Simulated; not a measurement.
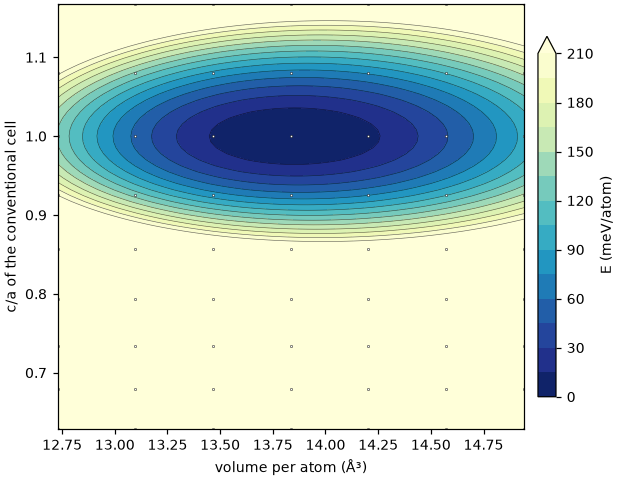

Ir (Fm-3m, No. 225; 1 atom in the cell). The energy is mapped over volume and the cell's shape. The first coordinate is: volume per atom; the second: c/a of the conventional cell. Nothing is relaxed (symmetry fixes all fractional coordinates). The scan uses a 7 × 9 grid. Points are written as (first, second). Energies: meV/atom, counted from the lowest grid point. Theory: DFT LDA, scalar-relativistic, plane waves, PAW. Settings: cutoff 420 eV, k-mesh 22×22×22, gaussian smearing 0.15 eV, no spin polarisation.

In the figure: filled contours, dots at the grid points, one colour for all values above the top of the scale. Between grid points the surface is interpolated.

**Estimate the position of the minimum and the force constants in these coordinates.**

The interpolated minimum is at volume per atom ≈ 13.835 Å³, c/a of the conventional cell ≈ 1.000. The curvatures there are about 0.18 eV/(Å³)² and 23 eV, with a cross term of about 0 eV/Å³ (per cell of 1 atoms). Round the minimum the two coordinates are nearly uncoupled.

PAW datasets: the set soft_1.

A run of the calculation behind this took 4.3 min (wall time) on one thread of Intel Xeon 6975P-C (Granite Rapids). Command: `dft run input.yaml --threads 1 --pin off --max-ram 2048MiB --backend cpu --events-out ev --progress --plain --runs-dir out`. The host was shared with other jobs. The program was a development build.
